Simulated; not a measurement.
ScCuO$_{2}$

```xyz
8
Lattice="3.1900 0.0000 0.0000 -1.5950 2.7626 0.0000 0.0000 0.0000 11.3148" Properties=species:S:1:pos:R:3 pbc="T T T"
Cu    0.0000    1.8417    2.8287
Cu    1.5950    0.9209    8.4861
Sc    0.0000    0.0000    0.0000
Sc    0.0000    0.0000    5.6574
O     0.0000    1.8417    1.0119
O     1.5950    0.9209    6.6693
O     0.0000    1.8417    4.6455
O     1.5950    0.9209   10.3029
```

Space group P6₃/mmc; computed pressure about 3 GPa in this cell; computed without spin polarisation.

Computed with an electronic-structure code, DFT, PAW plane waves, r2SCAN.

In a PAW calculation such maps are meaningful between the atoms, not at the nuclei.

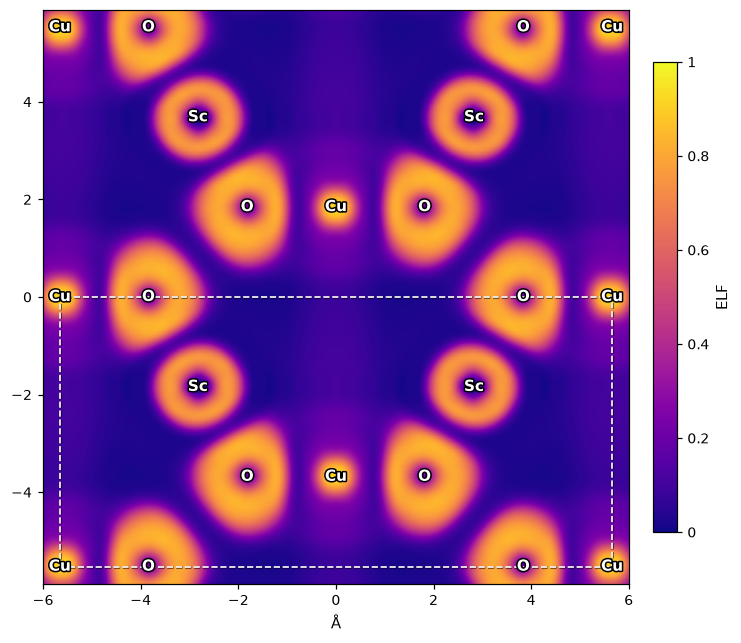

Figure 1. ELF on the (110) plane of the conventional cell.

What do the fields say about this system?

Answer.
- The plane passes through Cu, Sc and O nuclei.
- Cu–O (1.82 Å): the ELF peaks at about 0.85 in the valence shell of O, 0.6 Å from its nucleus, and is about 0.25 at the midpoint; no localised pair shows between them.
- Sc–O (2.10 Å): the ELF peaks at about 0.85 in the valence shell of O, 0.6 Å from its nucleus, and is about 0.15 at the midpoint (no shared electron pair shows on this line).
- The features right at Cu and Sc lie inside the PAW spheres, where the map follows smoothed inner orbitals and isn't to be read closely.

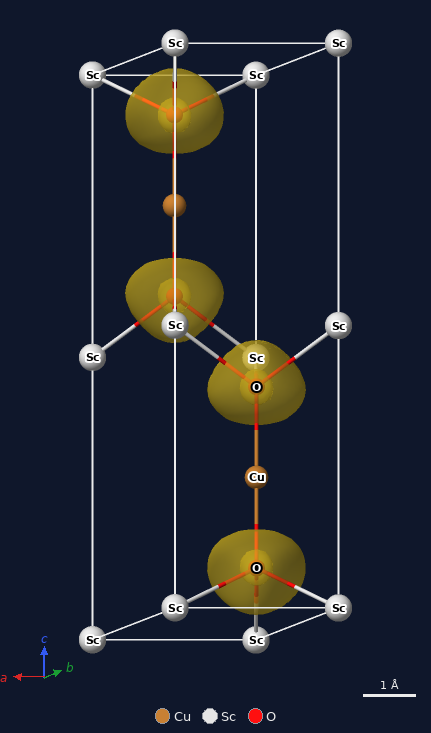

Figure 2. Isosurface of the ELF at 0.65 (yellow), seen at an oblique angle. Core shells are left out. Sticks mark near contacts.

Identify the bonds, lone pairs and shells in this picture.

Answer. The surface consists of four regions wrapped around O (the valence shell of each), counted in one cell of 8 atoms. Any copies at cell faces, edges or corners count once.

Which way does charge flow, and how much by Bader's partition?

Answer. Electrons move from Sc towards O. Bader charges: Cu +0.58, Sc +2.09 and O −1.34 e.

Metal or insulator at this level of theory?

Answer. It is gapped, with a Kohn–Sham gap of 2.6 eV at the computed k-points, an upper bound to the gap of this method.

Cost: the run behind this (8 atoms in its input) needed 84 s of wall time on one thread (processor not recorded). The program was a development build.
